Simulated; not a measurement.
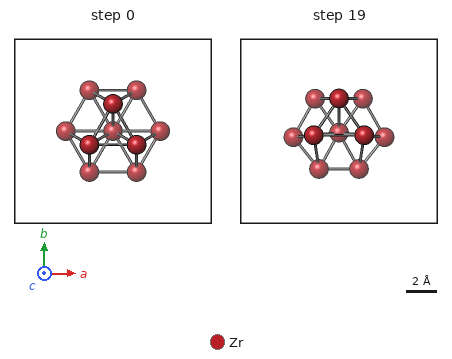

The structure of a wire of composition Zr before (left) and after (right) a relaxation, at one scale.

Style: ball-and-stick. Shown: the cell of the calculation, with the vacuum cut short, along the c axis.

Case: wire along [0 0 1], 10 atoms a period.

Method: DFT PBE, scalar-relativistic, plane waves, PAW. (plane-wave cutoff 420 eV; k-point mesh 1 × 1 × 7; occupations gaussian; smearing width 0.05 eV; no spin polarisation; cell relaxed at fixed a, b, alpha, beta, gamma; force threshold 0.02 eV/Å; at most 45 steps)

### Summarise the run.

The largest moves relative to the structure's centre, 0.66 Å, are those of Zr atoms. Along the periodic axis the drawn cell goes c 5.169 → 4.829 Å (−6.6 %). Among the contacts that change: Zr–Zr 4.540 → 3.479 Å, Zr–Zr 3.233 → 2.734 Å, Zr–Zr 3.233 → 2.793 Å, Zr–Zr 3.188 → 2.790 Å. Bond angles that change, for instance: Zr–Zr–Zr 90.0° → 73.4°, Zr–Zr–Zr 108.3° → 91.9°, Zr–Zr–Zr 90.0° → 106.2°. After 15 accepted moves (19 points after the start) the energy has fallen by 2.591 eV per cell of the calculation. Largest force component: 1.8 eV/Å at the start, 0.0071 eV/Å at the end. The line search rejected the trial steps at points 8, 13, 16 of the run, counted from 0. At 1 point the geometry stayed and the basis and grid were re-selected for the new cell (energy shift of 1.4 meV per cell of the calculation at most each time). Cost: 3.5 min on 4 threads of Intel(R) Xeon(R) 6975P-C (Granite Rapids), on a shared host, peak memory 1.9 GiB.
